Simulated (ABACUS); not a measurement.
**Energy of Ni along an even scaling of the cell**

System: Ni (2 atoms in the cell).
Method: Kohn-Sham DFT of a periodic cell, PBE, PseudoDojo NC SR 0.4.1 PBE standard, spin-polarised (ABACUS 3.10.1).

The 7 runs differ only in the geometry, by an even scaling of the cell at fixed fractional positions. The structure derives from a Materials Project entry.

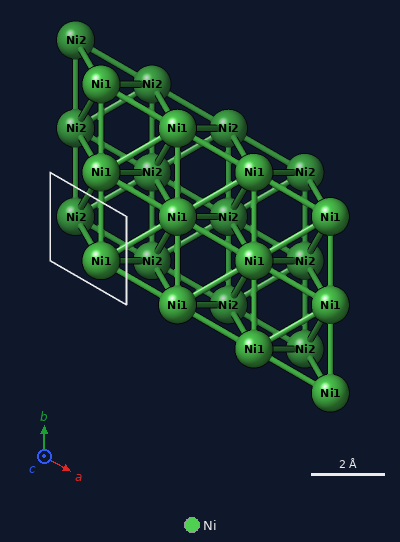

Figure 1. The structure of run 4 (ball-and-stick view of the cell of the calculation, repeated 4 × 3 × 1, along the c axis; atoms are numbered from 1 in the order of the input).

**The input of run 4**
```
INPUT_PARAMETERS
suffix              Ni
calculation         scf
basis_type          lcao
pseudo_dir          ./
orbital_dir         ./
symmetry            1
dft_functional      pbe
ecutwfc             100
pseudo_rcut         10
nspin               2
nbands              23
ks_solver           genelpa
smearing_method     fd
smearing_sigma      0.00367493
scf_thr             1e-07
scf_nmax            100
mixing_type         broyden
mixing_beta         0.4
cal_force           1
cal_stress          1
out_mul             1
```

**File STRU of run 4**
```
ATOMIC_SPECIES
Ni 58.6934 Ni.upf

NUMERICAL_ORBITAL
Ni_confined-atom_7au_3s2p2d1f.orb

LATTICE_CONSTANT
1.8897261246

LATTICE_VECTORS
2.4480228978 0.0000000000 0.0000000000
-1.2240114489 2.1200500186 0.0000000000
0.0000000000 0.0000000000 4.0728075700

ATOMIC_POSITIONS
Direct

Ni
0.0
2
0.6666666667 0.3333333333 0.7500000000 1 1 1 mag 1
0.3333333333 0.6666666667 0.2500000000 1 1 1 mag 1
```

**File KPT of run 4**
```
K_POINTS
0
Gamma
12 12 7 0 0 0
```

Command:
```bash
OMP_NUM_THREADS=1 mpirun -np 4 abacus > log
```

Lattice vectors (Å) and fractional positions of run 4:
```
   2.448023    0.000000    0.000000
  -1.224011    2.120050    0.000000
   0.000000    0.000000    4.072808
Ni  0.666667  0.333333  0.750000
Ni  0.333333  0.666667  0.250000
```

Run 2 differs from it as follows:
```diff
-2.4480228978 0.0000000000 0.0000000000
--1.2240114489 2.1200500186 0.0000000000
-0.0000000000 0.0000000000 4.0728075700
+2.4149374515 0.0000000000 0.0000000000
+-1.2074687258 2.0913971816 0.0000000000
+0.0000000000 0.0000000000 4.0177628822
```

**Results, with one run withheld**

| run | volume per atom (Å³) | free energy per atom, from the lowest run given (meV) | pressure (GPa) |
| --- | --- | --- | --- |
| 1 | 9.935 | 72.02 | 24.43 |
| 2 | 10.146 | ? | ? |
| 3 | 10.357 | 23.44 | 12.86 |
| 4 | 10.569 | 9.46 | 7.98 |
| 5 | 10.780 | 2.00 | 3.62 |
| 6 | 10.992 | 0.00 | −0.28 |
| 7 | 11.203 | 2.48 | −3.77 |

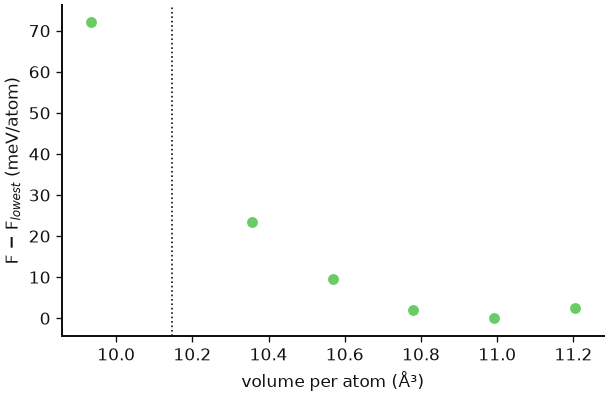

Figure 2. Free energy per atom of the runs given; the dotted line marks run 2.

Fit the runs given and predict run 2.

A cubic polynomial in V^(−2/3) (the Birch–Murnaghan form), fitted to the 6 runs given, misses them by at most 0.14 meV per atom. With x = V^(−2/3) − 0.20690 Å⁻², it reads F = 6.9993 + 3243.1 x + 3.7228e+05 x² + 9.5104e+05 x³ (meV per atom). At run 2 it gives 43.84 meV per atom, and the run itself gives 43.68. The slope of the fit gives a pressure −dF/dV of 18.38 GPa there, and the run prints 18.31 GPa. The two needn't agree exactly: the fit is approximate, and the printed stress carries an error of its own. The fit has its minimum at 10.976 Å³ per atom, where V d²F/dV² gives 191 GPa. Cell shape and fractional positions are held, so this is the stiffness under even scaling; the relaxed bulk modulus wasn't computed.

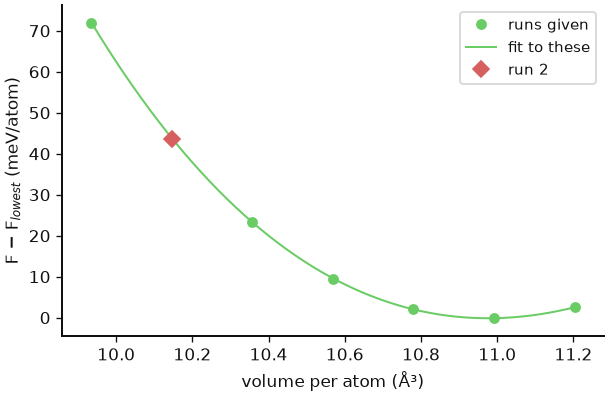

Figure 3. The fit and the withheld run.

**Some lines of the output (run 2)**
```
[...]
 E_Fermi        1.4927957795         20.3105285509
 E_Fermi        1.4928805945         20.3116825190
 E_Fermi        1.4928423438         20.3111620908
 E_Fermi        1.4928472694         20.3112291081
 E_Fermi        1.4928544017         20.3113261468
 E_Fermi        1.4928463477         20.3112165670
 E_Fermi        1.4928466571         20.3112207762
 E_Fermi        1.4928463229         20.3112162304
 E_KS(sigma->0) -671.1449069491      -9131.3949181869
 E_Fermi        1.4928462215         20.3112148500
 final etot is -9131.4115365 eV
 EFERMI = 20.31121485 eV
 TOTAL-PRESSURE: 183.124548 KBAR
 !FINAL_ETOT_IS -9131.4115365226989525 eV
```

Notes: Points of doubt noted for this run: home made orbitals.

Wall times with 2 atoms in the input: PBE single point, 68 s; PBE equation of state (6 runs), 78 to 95 s each. They ran on 4 MPI ranks of AMD EPYC 7571. Each time covers all that its run computed. The hosts were shared, so the times are rough.
